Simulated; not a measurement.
System: wurtzite AlN, space group P6_3mc, 4 atoms in the cell. The cell is scaled at fixed shape and fractional positions. At 10.66 Å³/atom, a = 3.134 Å, c = 5.014 Å (hexagonal axes). Level of theory: exchange-only PBE, built-in PAW, no spin polarisation, no spin-orbit coupling, 10×10×6 k mesh, 420 eV cutoff.

At 10.66 Å³/atom the lowest conduction levels at the points plotted lie 4.37 eV (Γ), 5.57 eV (L), 6.05 eV (M) and 6.56 eV (A) above the valence top at Γ.

How does each level move from 9.82 Å³/atom to 11.08 Å³/atom?

Γ falls by 1.10 eV, L falls by 0.43 eV, M falls by 0.34 eV and A falls by 1.07 eV. Straight lines against ln V have slopes of −9.1 eV at Γ, −3.6 eV at L, −2.7 eV at M and −9.0 eV at A. The lowest is the one at Γ, over the whole range, so among these points the gap stays direct.

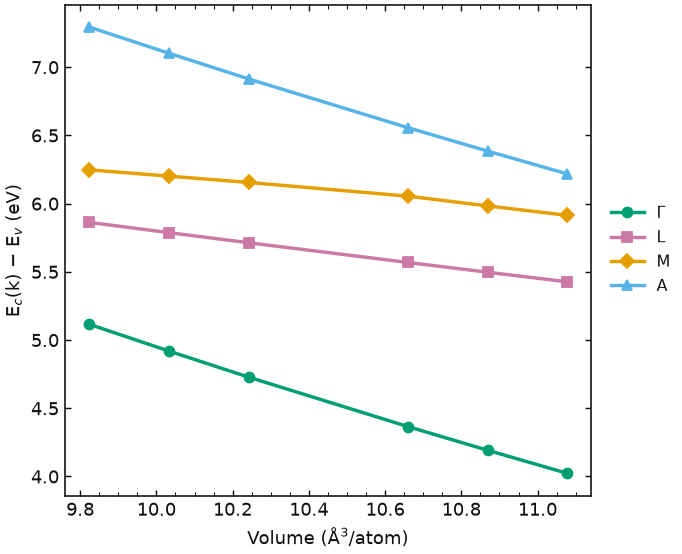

Lowest conduction level at each named k point, counted from the valence-band top at Γ.

| volume | Γ (eV) | L (eV) | M (eV) | A (eV) |
| --- | --- | --- | --- | --- |
| 9.82 Å³/atom | 5.12 | 5.86 | 6.25 | 7.29 |
| 10.03 Å³/atom | 4.92 | 5.79 | 6.20 | 7.10 |
| 10.24 Å³/atom | 4.73 | 5.71 | 6.16 | 6.91 |
| 10.66 Å³/atom | 4.37 | 5.57 | 6.05 | 6.56 |
| 10.87 Å³/atom | 4.19 | 5.50 | 5.98 | 6.39 |
| 11.08 Å³/atom | 4.02 | 5.43 | 5.91 | 6.22 |

The PAW data sets were made with another functional. LDA, GGA and most meta-GGA functionals understate gaps.

Cost: 6 timed runs behind this (inputs of 4 atoms) took 0.78 to 1 s of wall time each (median 0.97 s), on 2 threads of Intel Xeon 6975P-C (Granite Rapids). Launch command: `dft run input.yaml --threads 2 --pin off --max-ram 5120MiB --backend cpu --events-out ev --progress --plain --runs-dir out`. The hosts were shared, so the times are rough. The program was a development build.
